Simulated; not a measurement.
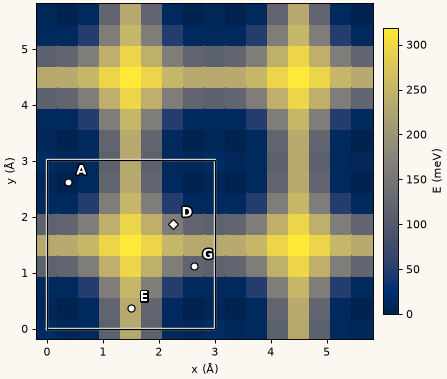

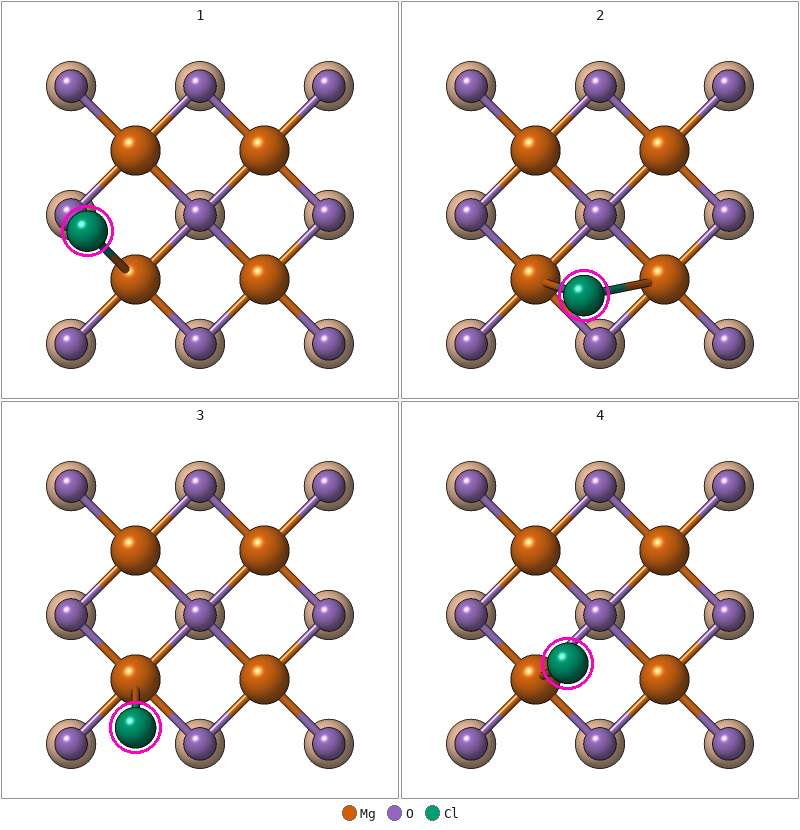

Cl on a MgO(100) slab cut from the Fm-3m phase, its upper half relaxed before the scan (24 atoms of substrate and one adsorbate in a 2 × 2 cell). Cl is moved over the surface cell; relaxed at each place: the height of the adsorbate's atoms; substrate rigid; the origin of the map has the adsorbate above O21. Places are given modulo a cell vector. The map is drawn in real space over the plane of the surface. Grid: 8 × 8 points; 15 points were computed and 49 follow by symmetry. Places are given in fractions of the 1 × 1 surface cell. Energies: meV, counted from the lowest grid point. These are results of DFT PBE, scalar-relativistic, plane waves, PAW, not measurements. Settings: cutoff 420 eV, k-mesh 5×5×1, gaussian smearing 0.05 eV, spin-polarised.

In the figure: one coloured cell a grid point, the outline of one cell of the 2 × 2 shown, lettered points. The numbered pictures are the structures at these points, in random order. Rings mark the moved atoms.

> Which structure belongs to which point?

A is structure 1: (1/8, 7/8) of the cell vectors [nearest 1 O at 2.37 Å], 0 meV; D is structure 4: (6/8, 5/8) of the cell vectors [nearest 1 Mg at 2.52 Å], 162 meV; E is structure 3: (4/8, 1/8) of the cell vectors [nearest 1 Mg at 2.66 Å], 234 meV; G is structure 2: (7/8, 3/8) of the cell vectors [nearest 1 Mg at 2.62 Å and 1 O at 2.58 Å], 121 meV.

PAW datasets: the set soft_1.

The run behind this (25 atoms in its input) took 73 min (wall time) on 8 threads of Arm Neoverse N1. Command: `dft run input.yaml --threads 8 --pin off --max-ram 22528MiB --backend cpu --events-out ev --progress --plain --runs-dir out`. The host was shared, so the time is rough. The program was a development build.
